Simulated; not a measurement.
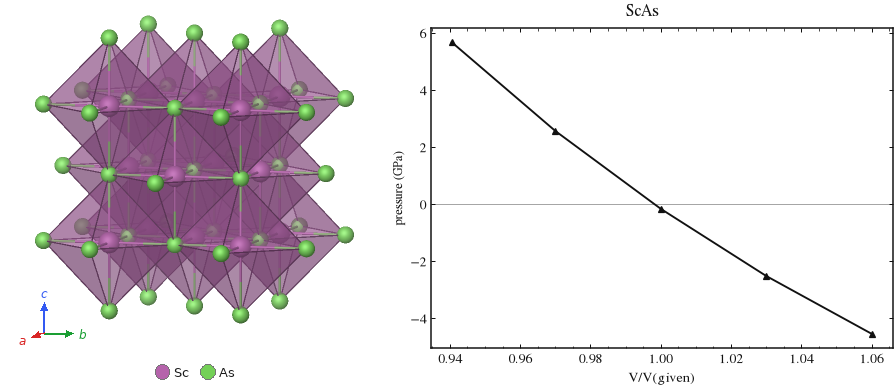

Caption: Pressure against V/V(given) for ScAs, space group Fm-3m (No. 225). The conventional cell is drawn beside the plot.

V(given) is 20.65 Å³/atom.

The pressure falls from 5.7 GPa at V/V(given) 0.941 to −4.5 GPa at 1.060, and changes sign near 0.998. The volume at zero pressure from a fit of the pressures is 20.6 Å³/atom. The bulk modulus from that fit is 85.5 GPa.

Computed with an electronic-structure code: periodic Kohn-Sham DFT of a crystal at fixed atoms, scaled to the stated factor times the given cell; pressure positive in compression. Level: PBE.

method frozen-core PAW; relativity scalar; k mesh 10×10×10; occupations Fermi–Dirac; smearing width 0.03 eV; wave cutoff 420 eV; PAW set soft_2.

Cell as given: a = 3.880 Å, b = 3.880 Å, c = 3.880 Å, α = 60.00°, β = 60.00°, γ = 60.00°; 2 atoms.

Input of one of the runs behind the figure:
```
crystal:
  lattice:
    - [0.0, 2.7435, 2.7435]
    - [2.7435, 0.0, 2.7435]
    - [2.7435, 2.7435, 0.0]
  atoms:
    - { symbol: Sc, position: [0.0, 0.0, 0.0] }
    - { symbol: As, position: [0.5, 0.5, 0.5] }
kpoints:
  mp_grid: { grid: [10, 10, 10] }
  band_path:
    path:
      - [0.0, 0.0, 0.0]
      - [0.5, 0.0, 0.5]
      - [0.625, 0.25, 0.625]
      - [0.375, 0.375, 0.75]
      - [0.0, 0.0, 0.0]
      - [0.5, 0.5, 0.5]
      - [0.5, 0.25, 0.75]
      - [0.5, 0.0, 0.5]
    npoints: 14
scf:
  occupations: { method: fermi_dirac, width: 0.03 }
hamiltonian:
  xc: pbe
  pseudopotentials: { kind: paw }
output:
  forces: true
  stress: true
  eigenvalues: true
  efg: { contact_densities: true }
  populations: true
  bader: true
  dos: { projected: true, de: 0.2, e_range: [-14, 8] }
  write_density: true
  write_potential: true
  elf: true
  volumetric_format: npy
```

Run as:
```bash
dft run input.yaml --threads 1 --pin off --max-ram 2048MiB --backend cpu --events-out ev --progress --plain --runs-dir out
```

Timing: 5 timed runs behind this (inputs of 2 atoms) took 3.4 to 15 s of wall time each (median 4.1 s), on one thread (processor not recorded). The program was a development build.
